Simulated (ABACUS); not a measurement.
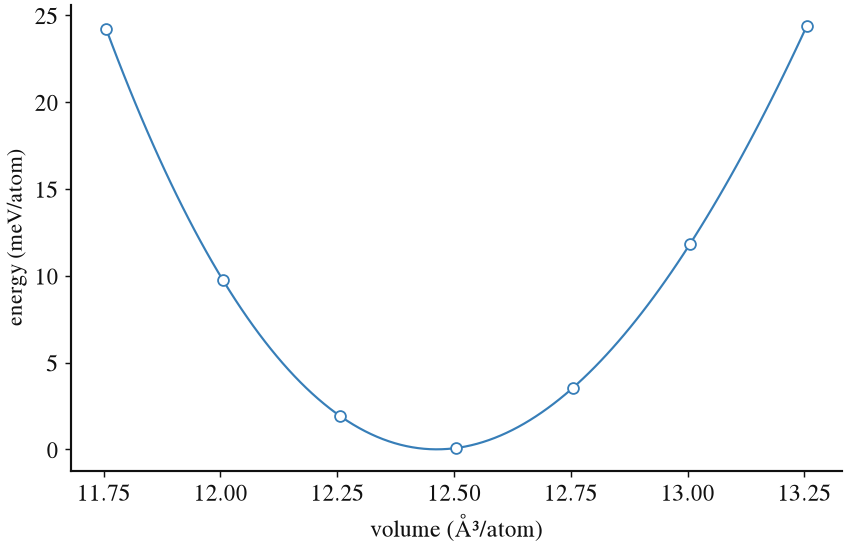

Plotted: energy against volume for TiPbO₃, space group Pm-3m (No. 221).

Starting cell:
```cif
data_structure
_symmetry_space_group_name_H-M 'P 1'
_symmetry_Int_Tables_number 1
_cell_length_a 3.9690
_cell_length_b 3.9690
_cell_length_c 3.9690
_cell_angle_alpha 90.000
_cell_angle_beta 90.000
_cell_angle_gamma 90.000
_cell_volume 62.53
loop_
_atom_site_label
_atom_site_type_symbol
_atom_site_fract_x
_atom_site_fract_y
_atom_site_fract_z
_atom_site_occupancy
Pb1 Pb 0.00000 0.00000 0.00000 1
Ti1 Ti 0.50000 0.50000 0.50000 1
O1 O 0.00000 0.50000 0.50000 1
O2 O 0.50000 0.50000 0.00000 1
O3 O 0.50000 0.00000 0.50000 1
```

Computed with ABACUS 3.10.1: DFT in plane waves or numerical atomic orbitals with pseudopotentials, no spin polarisation; energies at scaled volumes of the given cell, shape and fractions fixed, counted from the fit's minimum, third-order Birch-Murnaghan fit. Level: PBE.

- k mesh: 7×7×7
- occupations: Fermi–Dirac
- smearing width: 0.05 eV
- potentials: PseudoDojo NC SR 0.4.1 PBE standard
- wave cutoff: 1143 eV
- density cutoff: 4572 eV
- program settings: basis pw

From this curve and the settings, what does the calculation give for the pressure at the same points?

The pressure falls from 11.53 GPa at volume 11.75 Å³/atom to −9.36 GPa at 13.26 Å³/atom, and changes sign near 12.46 Å³/atom.

```tsv
volume (Å³/atom)	pressure (GPa)
11.75	11.53
12.01	7.03
12.26	2.99
12.51	-0.62
12.76	-3.86
13.01	-6.76
13.26	-9.36
```

Note: spin-orbit coupling left out, heavy elements.

Timing: 8 timed runs behind this (PBE equation of state; inputs of 5 atoms) took 35 s to 4.9 min of wall time each (median 42 s), on 4 MPI ranks of Intel Xeon Platinum 8375C (Ice Lake). Launch command: `OMP_NUM_THREADS=1 mpirun -np 4 abacus > log`. The hosts were shared with other jobs, which can slow a run.
